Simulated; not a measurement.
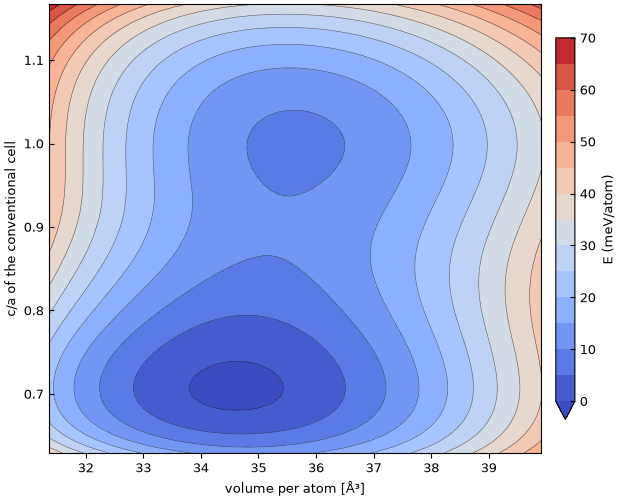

Yb (Fm-3m, No. 225; 1 atom in the cell). The energy is mapped over volume and the cell's shape. First axis: volume per atom. Second axis: c/a of the conventional cell. Nothing is relaxed (symmetry fixes all fractional coordinates). The scan uses a 7 × 9 grid. Points are written as (first, second). Energies: meV/atom, counted from the lowest grid point. Theory: DFT PBE, scalar-relativistic, plane waves, PAW. Settings: cutoff 420 eV, k-mesh 16×16×16, gaussian smearing 0.15 eV, no spin polarisation.

The picture shows filled contours. Between grid points the surface is interpolated.

The lowest grid point is at (34.21 Å³, 0.734). The bottom of the well lies between grid points, at about (34.59 Å³, 0.707), about 1.3 meV/atom lower on the interpolated surface. A higher local minimum lies near (35.63 Å³, 1.000) [fcc] (8.8 meV/atom above the lowest at that grid point). The highest grid point, (31.36 Å³, 1.167), lies 68.5 meV/atom above the lowest. On the interpolated surface the easiest way out of the lowest well to the well at (35.63 Å³, 1.000) [fcc] passes a barrier of about 12 meV/atom, counted from the interpolated bottom of the well. Round the minimum the two coordinates are nearly uncoupled. The reference (Fm-3m) is not the lowest structure on this map: the low region lies near c/a = 0.71, the bcc structure.

The system is changed to Ba (Fm-3m, No. 225; 1 atom in the cell); with it change k-mesh 14×14×14 (before 16×16×16); the new grid has 7 × 9 points.

**What does this change do to the map?**

The minimum (interpolated where it lies between grid points) moves from about (34.59 Å³, 0.707) to about (63.30 Å³, 0.707). The curvature at the minimum changes from about 0.0037 to 0.00085 eV/(Å³)² along volume per atom and from about 3.2 to 2.5 eV per unit squared along c/a of the conventional cell (per cell). In the new map: the reference (Fm-3m) is not the lowest structure on this map: the low region lies near c/a = 0.71, the bcc structure.

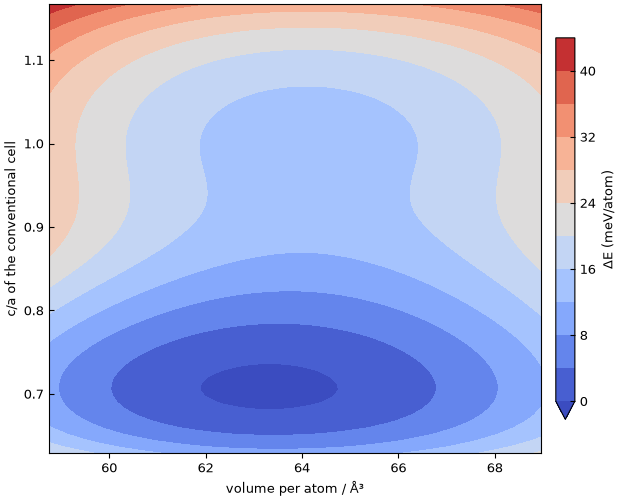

The map after the change, on a colour scale of its own. In the figure: filled contours. Between grid points the surface is interpolated.

Cost: of two timed runs behind this, the shorter took 6.5 min of wall time and the longer 8.6 min, on 1 to 2 threads of AMD EPYC 7R43 (Zen 3) or Arm Neoverse V1. Launch command of the longer: `dft run input.yaml --threads 1 --pin off --max-ram 2048MiB --backend cpu --events-out ev --progress --plain --runs-dir out`. The hosts were shared, so the times are rough. The program was a development build.
